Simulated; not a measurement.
# Band-structure calculation, with input and output: MnNiGe (part 2 of 3)

Continued. System: MnNiGe (P6₃/mmc, 6 atoms in the cell). Method: DFT r2SCAN, scalar-relativistic, plane waves, PAW, spin-polarised; cutoff 500 eV, 12×12×8 k-mesh, Gaussian smearing of 0.1 eV, collinear spins. The structure comes from a database or a generator, so it may or may not be a known phase.

Geometry of the input (Å; fractional positions):
```
4.0967  -0.0000  0.0000
-2.0483  3.5478  0.0000
0.0000  0.0000  5.3061
Mn 0.0000  0.0000  0.5000
Mn 0.0000  0.0000  0.0000
Ni 0.3333  0.6667  0.7500
Ni 0.6667  0.3333  0.2500
Ge 0.6667  0.3333  0.7500
Ge 0.3333  0.6667  0.2500
```

### The program's output, continued
```
SCF iter   1: F=-28103.881265 eV  HF=-28100.115558 eV  |F-HF|=3.77e0  |Δ(HF+E_count)|=         —  Δρ=5.97e-2 (↑5.39e-2 ↓5.97e-2)  dr2=8.45e-1  dr2_τ=3.82e-2  dr2_m=2.03e0  M=9.365 μB ∫|m|=10.121 μB  β_m=1.00  ethr=7.25e-4  ⟨swp⟩=3.4  Hψ=83841  notcnv=0
Mixer restart at iter 1: flushing history
eigensolver tolerance schedule calibrated: the retry pair's looser diagonalisation under-reported the residual by θ = 0.19 (0.31/decade); ethr = c·dr2/N_el runs at the constant in force after the calibration composes with the one it found (an armed cap, an earlier calibration), c = 1.1e-2
preconditioner: auto → Kerker (q_TF=auto, 2.820 Å⁻¹)  [metal: Δε(μ)=0.007 eV  Ē_g=15.697 eV  σ=0.100 eV  W_gap=0.04  n_scr=22 (ndim 8)  ℏωp=33.3 eV  f_vac=0.000  D(μ)=2.92/eV (n_scr^D=22)]
spin=Collinear: Kerker preconditioning applied to the charge; magnetization (m = ρ↑ − ρ↓) channel mixes plain (no charge-response kernel on spin).
SCF iter   2: F=-28104.939058 eV  HF=-28100.517934 eV  |F-HF|=4.42e0  |Δ(HF+E_count)|=   4.02e-1  Δρ=1.80e-2 (↑1.44e-2 ↓1.80e-2)  dr2=4.71e-1  dr2_τ=3.75e-3  dr2_m=3.27e-2  M=9.007 μB ∫|m|=10.237 μB  β_m=1.00  ethr=9.53e-5  ⟨swp⟩=4.6  Hψ=49392  notcnv=0  defer=538  κ⁻¹=1.0e0(r=1)
SCF iter   3: F=-28105.269004 eV  HF=-28102.513140 eV  |F-HF|=2.76e0  |Δ(HF+E_count)|=    2.00e0  Δρ=2.38e-2 (↑1.13e-2 ↓2.38e-2)  dr2=6.49e-1  dr2_τ=2.35e-3  dr2_m=7.31e-2  M=8.740 μB ∫|m|=10.076 μB  β_m=1.00  ethr=5.31e-5  ⟨swp⟩=2.0  Hψ=33704  notcnv=0  defer=1408  κ⁻¹=6.0e-2(r=2)
SCF iter   4: F=-28105.192316 eV  HF=-28102.115026 eV  |F-HF|=3.08e0  |Δ(HF+E_count)|=   3.98e-1  Δρ=2.45e-2 (↑1.18e-2 ↓2.45e-2)  dr2=6.62e-1  dr2_τ=2.44e-3  dr2_m=7.80e-2  M=8.788 μB ∫|m|=10.122 μB  β_m=1.00  ethr=5.31e-5  ⟨swp⟩=2.0  Hψ=18733  notcnv=0  defer=1408  κ⁻¹=2.4e-4(r=3)
SCF iter   5: F=-28105.993799 eV  HF=-28105.759953 eV  |F-HF|=2.34e-1  |Δ(HF+E_count)|=    3.64e0  Δρ=6.42e-3 (↑6.42e-3 ↓6.04e-3)  dr2=9.93e-2  dr2_τ=2.98e-4  dr2_m=5.62e-3  M=8.057 μB ∫|m|=9.224 μB  β_m=1.00  ethr=5.31e-5  ⟨swp⟩=3.5  Hψ=40243  notcnv=0  defer=1408  κ⁻¹=2.8e-5(r=4)
SCF iter   6: F=-28106.009192 eV  HF=-28105.985653 eV  |F-HF|=2.35e-2  |Δ(HF+E_count)|=         —  Δρ=1.62e-2 (↑8.47e-3 ↓1.62e-2)  dr2=1.25e-1  dr2_τ=3.86e-4  dr2_m=9.86e-2  M=7.748 μB ∫|m|=8.909 μB  β_m=1.00  ethr=1.12e-5  ⟨swp⟩=2.5  Hψ=34289  notcnv=0  defer=1455
Mixer restart at iter 6: flushing history
SCF iter   7: F=-28106.072303 eV  HF=-28105.897420 eV  |F-HF|=1.75e-1  |Δ(HF+E_count)|=   8.82e-2  Δρ=4.18e-3 (↑4.18e-3 ↓3.96e-3)  dr2=4.23e-2  dr2_τ=9.86e-5  dr2_m=3.88e-3  M=7.707 μB ∫|m|=8.844 μB  β_m=1.00  ethr=1.12e-5  ⟨swp⟩=2.0  Hψ=30508  notcnv=0  defer=1455  κ⁻¹=1.0e0(r=1)
SCF iter   8: F=-28106.086590 eV  HF=-28105.990075 eV  |F-HF|=9.65e-2  |Δ(HF+E_count)|=   9.27e-2  Δρ=3.15e-3 (↑3.15e-3 ↓2.94e-3)  dr2=2.44e-2  dr2_τ=4.61e-5  dr2_m=1.78e-3  M=7.665 μB ∫|m|=8.775 μB  β_m=1.00  ethr=4.77e-6  ⟨swp⟩=2.0  Hψ=29110  notcnv=0  defer=1455  κ⁻¹=1.9e-2(r=2)
SCF iter   9: F=-28106.103818 eV  HF=-28106.103451 eV  |F-HF|=3.67e-4  |Δ(HF+E_count)|=   1.13e-1  Δρ=1.66e-3 (↑1.66e-3 ↓1.27e-3)  dr2=4.53e-3  dr2_τ=1.14e-5  dr2_m=3.83e-5  M=7.545 μB ∫|m|=8.581 μB  β_m=1.00  ethr=2.75e-6  ⟨swp⟩=3.0  Hψ=41990  notcnv=0  defer=1455  κ⁻¹=2.4e-3(r=3)
SCF iter  10: F=-28106.104323 eV  HF=-28106.104112 eV  |F-HF|=2.11e-4  |Δ(HF+E_count)|=   6.61e-4  Δρ=1.26e-3 (↑1.26e-3 ↓1.07e-3)  dr2=3.07e-3  dr2_τ=9.18e-6  dr2_m=7.84e-6  M=7.546 μB ∫|m|=8.581 μB  β_m=1.00  ethr=5.11e-7  ⟨swp⟩=1.6  Hψ=19024  notcnv=0  defer=1444  κ⁻¹=9.1e-4(r=4)
SCF iter  11: F=-28106.105141 eV  HF=-28106.105111 eV  |F-HF|=3.07e-5  |Δ(HF+E_count)|=   9.99e-4  Δρ=3.32e-4 (↑2.66e-4 ↓3.32e-4)  dr2=2.70e-4  dr2_τ=1.69e-6  dr2_m=3.54e-6  M=7.546 μB ∫|m|=8.584 μB  β_m=1.00  ethr=3.46e-7  ⟨swp⟩=2.0  Hψ=28579  notcnv=0  defer=1444  κ⁻¹=6.0e-5(r=5)
SCF iter  12: F=-28106.105196 eV  HF=-28106.104946 eV  |F-HF|=2.50e-4  |Δ(HF+E_count)|=   1.64e-4  Δρ=3.82e-4 (↑2.45e-4 ↓3.82e-4)  dr2=1.66e-4  dr2_τ=5.22e-7  dr2_m=4.78e-6  M=7.548 μB ∫|m|=8.589 μB  β_m=1.00  ethr=3.04e-8  ⟨swp⟩=2.6  Hψ=29797  notcnv=0  defer=1444  κ⁻¹=2.9e-5(r=6)
SCF iter  13: F=-28106.105207 eV  HF=-28106.105206 eV  |F-HF|=8.83e-7  |Δ(HF+E_count)|=   2.60e-4  Δρ=3.13e-4 (↑2.48e-4 ↓3.13e-4)  dr2=1.62e-4  dr2_τ=2.62e-7  dr2_m=1.66e-6  M=7.543 μB ∫|m|=8.583 μB  β_m=1.00  ethr=1.87e-8  ⟨swp⟩=2.0  Hψ=28654  notcnv=0  defer=1444  κ⁻¹=1.1e-5(r=7)
SCF iter  14: F=-28106.105250 eV  HF=-28106.105260 eV  |F-HF|=9.23e-6  |Δ(HF+E_count)|=   5.35e-5  Δρ=1.17e-4 (↑1.17e-4 ↓8.78e-5)  dr2=2.42e-5  dr2_τ=6.78e-8  dr2_m=1.08e-6  M=7.541 μB ∫|m|=8.579 μB  β_m=1.00  ethr=1.83e-8  ⟨swp⟩=2.0  Hψ=28593  notcnv=0  defer=1444  κ⁻¹=7.8e-6(r=8)
SCF iter  15: F=-28106.105256 eV  HF=-28106.105259 eV  |F-HF|=2.10e-6  |Δ(HF+E_count)|=   9.75e-7  Δρ=5.16e-5 (↑5.16e-5 ↓4.29e-5)  dr2=6.52e-6  dr2_τ=2.35e-8  dr2_m=4.93e-8  M=7.543 μB ∫|m|=8.581 μB  β_m=1.00  ethr=2.73e-9  ⟨swp⟩=2.0  Hψ=28594  notcnv=0  defer=1444  κ⁻¹=7.1e-6(r=8)
SCF iter  16: F=-28106.105259 eV  HF=-28106.105257 eV  |F-HF|=2.51e-6  |Δ(HF+E_count)|=   2.03e-6  Δρ=3.98e-5 (↑3.98e-5 ↓3.96e-5)  dr2=2.74e-6  dr2_τ=9.87e-9  dr2_m=4.04e-8  M=7.543 μB ∫|m|=8.581 μB  β_m=1.00  ethr=7.35e-10  ⟨swp⟩=2.6  Hψ=29252  notcnv=0  defer=1444  κ⁻¹=3.5e-6(r=8)
SCF iter  17: F=-28106.105260 eV  HF=-28106.105260 eV  |F-HF|=2.66e-7  |Δ(HF+E_count)|=   3.24e-6  Δρ=2.55e-5 (↑1.80e-5 ↓2.55e-5)  dr2=9.72e-7  dr2_τ=3.00e-9  dr2_m=1.33e-8  M=7.543 μB ∫|m|=8.581 μB  β_m=1.00  ethr=3.08e-10  ⟨swp⟩=2.3  Hψ=28725  notcnv=0  defer=1444  κ⁻¹=2.7e-5(r=8)
SCF iter  18: F=-28106.105260 eV  HF=-28106.105260 eV  |F-HF|=9.97e-9  |Δ(HF+E_count)|=   5.38e-8  Δρ=1.10e-5 (↑1.10e-5 ↓8.93e-6)  dr2=2.33e-7  dr2_τ=8.53e-10  dr2_m=1.83e-9  M=7.543 μB ∫|m|=8.582 μB  β_m=1.00  ethr=1.09e-10  ⟨swp⟩=2.0  Hψ=28564  notcnv=0  defer=1444  κ⁻¹=7.8e-6(r=8)
SCF iter  19: F=-28106.105260 eV  HF=-28106.105260 eV  |F-HF|=8.82e-9  |Δ(HF+E_count)|=   1.16e-7  Δρ=3.23e-6 (↑2.57e-6 ↓3.23e-6)  dr2=1.72e-8  dr2_τ=1.24e-10  dr2_m=4.77e-10  M=7.543 μB ∫|m|=8.581 μB  β_m=1.00  ethr=2.63e-11  ⟨swp⟩=2.4  Hψ=28725  notcnv=0  defer=1444  κ⁻¹=1.2e-5(r=8)
SCF iter  20: F=-28106.105260 eV  HF=-28106.105260 eV  |F-HF|=1.44e-8  |Δ(HF+E_count)|=   2.37e-8  Δρ=3.02e-6 (↑3.02e-6 ↓1.95e-6)  dr2=9.37e-9  dr2_τ=8.47e-11  dr2_m=6.66e-10  M=7.543 μB ∫|m|=8.581 μB  ethr=1.94e-12  ⟨swp⟩=11.4  Hψ=106708  notcnv=0
SCF 2 converged in 20 iterations: F = -28106.105260 eV  dr2 = 9.37e-9
  greatest PAW one-centre occupation: 1.004 electrons in one spin orbital (limit 2), on the Mn atom at site 0 (counted from 0), in its partial waves of l = 1
WARN: the run's close named another order or size of the moments than the input gives or it holds, and an SCF from ferromagnetic starting moments (4.00, 4.00, 2.00, 2.00, 0.00, 0.00 Bohr magnetons, atom by atom) closed 167.64 meV lower in free energy than the state that the run had reached: every number and product of the report is of that SCF, unless a later one, a look outside its group or a two-sided probe led on from there, or a search from the state of the run's own order led to another. The bands of the close that named these starting moments, or of the one ahead of a search that led to it (under cold or Methfessel-Paxton smearing those of the Gaussian ahead of it) read a cost of -442.49 meV for the turn to them, carried on from a small turn (-442.49 by the pairs of d shells alone). To try no other order, type scf.lower_state_search: off
this state was not tested for a lower state beside it, because the mixer in use, unlike msr1, does not test its closes by its own steps (another_mixer; see scf.mixing.algorithm and scf.lower_state_search)
NSCF: frozen V_eff on 129 k-points
NSCF: frozen V_eff on 238 k-points
SCF converged after 20 iterations
Magnetization: 7.5431 μB (50.7715 up, 43.2285 down)
Absolute magnetization: 8.5851 μB (∫|ρ↑−ρ↓|, with the PAW one-centre terms)
Spin contamination: 0.4983 ħ² per cell (⟨S²⟩ above its minimum at these occupations)
Per-site moments (μB) at R_I (Å): [(3.647149539972038, 1.094372904095625), (3.6471510400709453, 1.094372904095625), (0.2337315582264858, 0.9756512382997078), (0.233731558226486, 0.9756512382997078), (-0.07987392870975986, 0.9756512382997078), (-0.07987392870975978, 0.9756512382997078)]
Free energy (F): -28106.105260 eV
Harris-Foulkes:  -28106.105260 eV  (|F-HF|=1.44e-8)
Internal energy: -28106.087637 eV  (E = F + TS)
E sigma→0 (E₀):  -28106.096448 eV
Entropy (-TS):   -0.017623 eV (-2.937 meV/atom)
Fermi energy:    16.842589 eV
--- Per-component energies (eV) ---
  E_band       = -1234.503836
  E_kinetic    = 1402.313773
  E_local      = -14823.104207  (includes V_loc(G=0)·N_el)
  E_nonlocal   = 2629.011960
  E_hartree    = 6319.155313
  E_xc         = -515.844897
  E_vxc        = -694.415948  (∫ρ·V_xc dr)
  E_paw        = -9996.375486  (= ΣΔE_a)
  E_vpaw       = -2434.131086  (= ΣTr[D̂ρ^β])
  E_aug_tail   = 0.000489  (compensation charges beyond the density's cutoff)
  E_vtau       = 47.503374  (kinetic-family band-sum trace: ∫τ·v_τ [+ j·A + Jᵃ·Aᵃ] dr)
  E_ewald      = -13117.906827
  E_core_change = -3.337755  (= ΣΔE_core)
  E_smearing   = -0.017623  (= −TS)
  E_closure    = -0.000000  (closes the sum)
  Σ components = -28106.105260   (vs F -28106.105260, Δ=0.00e0)
--- Forces (eV/Å), atoms counted from 1 ---
  atom   1  Mn     0.00000000     0.00000000     0.00000000
  atom   2  Mn     0.00000000    -0.00000000     0.00000000
  atom   3  Ni     0.00000000    -0.00000000     0.00000200
  atom   4  Ni     0.00000000     0.00000000    -0.00000200
  atom   5  Ge    -0.00000000     0.00000000     0.00000311
  atom   6  Ge    -0.00000000    -0.00000000    -0.00000311
  max |Σ_I F_I| component: 1.85e-17 eV/Å
--- Stress (GPa, compression-positive) ---
       -0.672004       0.000000      -0.000000
        0.000000      -0.672004       0.000000
        0.000000       0.000000       2.813076
  P = ⅓ Tr σ = 0.4897 GPa (4.897 kbar)
--- Band table (eV; the first three rows and the last of 262) ---
  k-point 0 ↑: bands = ["-90.5170", "-90.5169", "-68.0502", "-68.0285", "-49.5050", "-49.5050", "-49.5043", "-49.5043", "-49.3435", "-49.3412", "-35.5874", "-35.5874", "-35.5669", "-35.5669", "-35.5454", "-35.3442", "-8.6469", "-8.6409", "-8.6300", "-8.6300", "-8.6060", "-8.6060", "-8.5859", "-8.5859", "-8.5846", "-8.5846", "3.8342", "7.5919", "10.2038", "11.2134", "11.2134", "12.1179", "12.6662", "12.6662", "12.6778", "12.6778", "12.9279", "12.9279", "14.3605", "14.3605", "14.5949", "14.5949", "14.6952", "14.8073", "14.8073", "15.3684", "15.4336", "15.4336", "16.0072", "18.5095", "19.1372", "19.1372", "19.2487", "19.2487", "19.6033", "20.7759", "20.7759", "21.0349", "25.1951", "25.1951", "25.5930", "26.2575"]
  k-point 1 ↑: bands = ["-90.5170", "-90.5169", "-68.0493", "-68.0293", "-49.5050", "-49.5050", "-49.5044", "-49.5044", "-49.3434", "-49.3413", "-35.5866", "-35.5866", "-35.5677", "-35.5677", "-35.5378", "-35.3519", "-8.6464", "-8.6409", "-8.6292", "-8.6292", "-8.6073", "-8.6073", "-8.5855", "-8.5855", "-8.5845", "-8.5845", "3.9192", "7.2609", "10.5127", "11.2480", "11.2480", "12.1690", "12.5274", "12.5274", "12.6959", "12.6959", "12.9845", "12.9845", "14.3888", "14.3888", "14.6116", "14.6116", "14.6304", "14.8140", "14.8140", "15.2270", "15.4043", "15.4043", "16.2149", "18.5901", "19.1645", "19.1645", "19.1841", "19.3331", "19.3331", "20.7125", "20.7125", "21.4718", "24.3189", "24.3189", "25.3197", "26.2925"]
  k-point 2 ↑: bands = ["-90.5170", "-90.5169", "-68.0470", "-68.0317", "-49.5049", "-49.5049", "-49.5044", "-49.5044", "-49.3432", "-49.3415", "-35.5844", "-35.5844", "-35.5699", "-35.5699", "-35.5162", "-35.3739", "-8.6452", "-8.6409", "-8.6271", "-8.6271", "-8.6106", "-8.6106", "-8.5846", "-8.5846", "-8.5842", "-8.5842", "4.1719", "6.5675", "11.1372", "11.3504", "11.3504", "12.2705", "12.2705", "12.2914", "12.7476", "12.7476", "13.0179", "13.0179", "14.4595", "14.4597", "14.4597", "14.6426", "14.6426", "14.8471", "14.8471", "14.9225", "15.3216", "15.3216", "16.6814", "18.5465", "18.8919", "19.2458", "19.2458", "19.5342", "19.5342", "20.6154", "20.6154", "22.0761", "23.1903", "23.1903", "24.6884", "24.7791"]
  k-point 130 ↓: bands = ["-90.0792", "-90.0792", "-62.9147", "-62.9147", "-49.0806", "-49.0806", "-49.0804", "-49.0804", "-48.9065", "-48.9065", "-30.4342", "-30.4342", "-30.4340", "-30.4340", "-30.4328", "-30.4328", "-8.6611", "-8.6611", "-8.6343", "-8.6343", "-8.6307", "-8.6307", "-8.6072", "-8.6072", "-8.6057", "-8.6057", "6.8062", "6.8062", "10.1703", "10.1703", "11.3546", "11.3546", "13.4700", "13.4700", "14.2450", "14.2450", "14.6451", "14.6451", "14.9442", "14.9442", "14.9726", "14.9726", "17.3548", "17.3548", "17.6360", "17.6360", "18.1354", "18.1354", "18.9402", "18.9402", "19.1243", "19.1243", "22.5517", "22.5517", "22.9408", "22.9408", "25.3037", "25.3037", "26.1187", "26.1187", "26.3122", "26.3122"]
--- Löwdin populations: 6 sites ---
  site symbol       q [e]    m [muB]
     0     Mn     14.2682     3.8145
     1     Mn     14.2682     3.8145
     2     Ni     17.5669     0.2077
     3     Ni     17.5669     0.2077
     4     Ge     14.8273    -0.2138
     5     Ge     14.8273    -0.2138
  spilling = 0.007183 (of n_electrons = 94.000000)
--- Bader charges: 6 sites ---
  site symbol  charge [e]  shift [e]    m [muB]
     0     Mn      0.6914     0.0002     3.7403
     1     Mn      0.6915     0.0002     3.7403
     2     Ni     -0.3864     0.0033     0.1724
     3     Ni     -0.3864     0.0033     0.1724
     4     Ge     -0.3050     0.0034    -0.1412
     5     Ge     -0.3050     0.0034    -0.1412
  estimated error of the sums over rays = 7.7e-4 e
```

### File bader_charges.tsv
```
# site	symbol	x_ang	y_ang	z_ang	partial_charge_e	electrons	volume_ang3	relative_density_drop	shared_charge_e	partial_wave_shift_e	spin_moment_mub
# quadrature_error_electrons = 7.7e-4
0	Mn	0.0000	0.0000	2.6530	0.69145	24.30855	10.83	-	0.69145	0.00018	3.74031
1	Mn	0.0000	0.0000	0.0000	0.69146	24.30854	10.83	-	0.69146	0.00018	3.74031
2	Ni	0.0000	2.3652	3.9795	-0.38642	28.38642	12.45	-	-0.38642	0.00325	0.17245
3	Ni	2.0483	1.1826	1.3265	-0.38641	28.38641	12.45	-	-0.38641	0.00325	0.17245
4	Ge	2.0483	1.1826	3.9795	-0.30503	32.30503	15.27	-	-0.30503	0.00344	-0.14120
5	Ge	0.0000	2.3652	1.3265	-0.30504	32.30504	15.27	-	-0.30504	0.00344	-0.14120
```

### File populations.tsv
```
# site	symbol	l	j	q_up	q_dn
# orbitals = lowdin
# n_electrons = 94.000000
# spilling = 0.007183
0	Mn	0_3S	-	0.999010	0.999197
0	Mn	0_4S	-	0.291652	0.257488
0	Mn	1_3P	-	2.998250	2.997653
0	Mn	2_3D	-	4.752419	0.972514
1	Mn	0_3S	-	0.999010	0.999197
1	Mn	0_4S	-	0.291652	0.257488
1	Mn	1_3P	-	2.998250	2.997653
1	Mn	2_3D	-	4.752420	0.972513
2	Ni	0_3S	-	0.995198	0.995213
2	Ni	0_4S	-	0.291954	0.327364
2	Ni	1_3P	-	2.997722	2.998202
2	Ni	2_3D	-	4.602425	4.358828
3	Ni	0_3S	-	0.995198	0.995213
3	Ni	0_4S	-	0.291954	0.327364
3	Ni	1_3P	-	2.997722	2.998202
3	Ni	2_3D	-	4.602425	4.358828
4	Ge	0_4S	-	0.746659	0.750849
4	Ge	1_4P	-	1.561019	1.771265
4	Ge	2_3D	-	4.999060	4.998458
5	Ge	0_4S	-	0.746659	0.750849
5	Ge	1_4P	-	1.561019	1.771265
5	Ge	2_3D	-	4.999060	4.998458
```

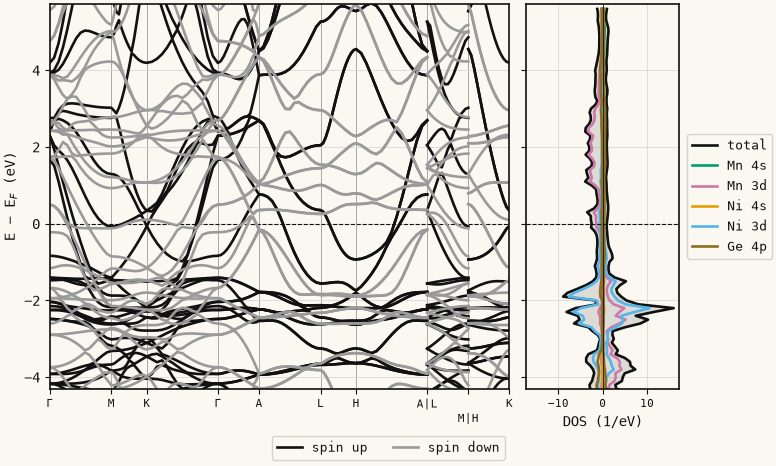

Figure 1. Band structure along Γ–M–K–Γ–A–L–H–A|L–M|H–K and density of states (projected on Löwdin-orthogonalised atomic shells), with energies from the Fermi level. Bands cross the Fermi level: a metal at this level of theory.

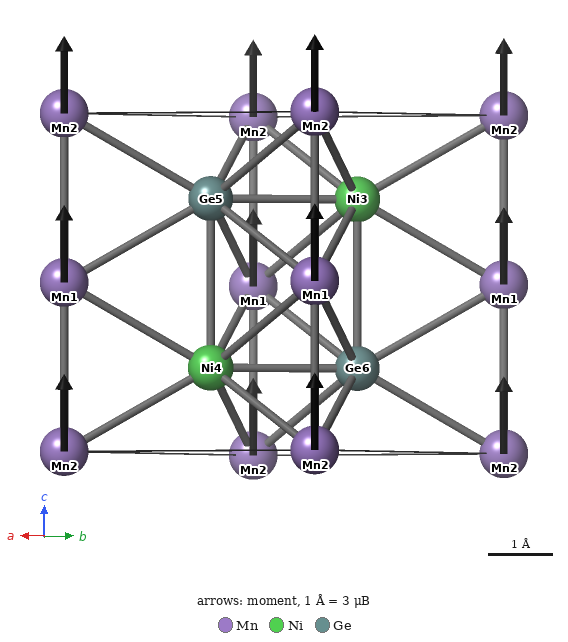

Figure 2. Magnetic moments of the sites as black arrows (ball-and-stick view of the cell of the calculation, seen at an oblique angle; atoms are numbered from 1 in the order of the input); small moments hardly show. The run is collinear, so the axis drawn is arbitrary. Site moments: Mn1, Mn2 (3.65 μB); Ni3, Ni4 (0.23 μB); Ge5, Ge6 (−0.08 μB). They are counted near the atoms and needn't add up to the moment of the cell.

A run of the r2SCAN single point behind this (6 atoms in its input) took 19 min of wall time on one thread of Arm Neoverse V2, with a peak memory of 1.5 GiB. Command: `dft run input.yaml --threads 1 --pin off --max-ram 2560MiB --backend cpu --events-out ev --progress --plain --runs-dir out`. The host was shared, and the program was a development build.
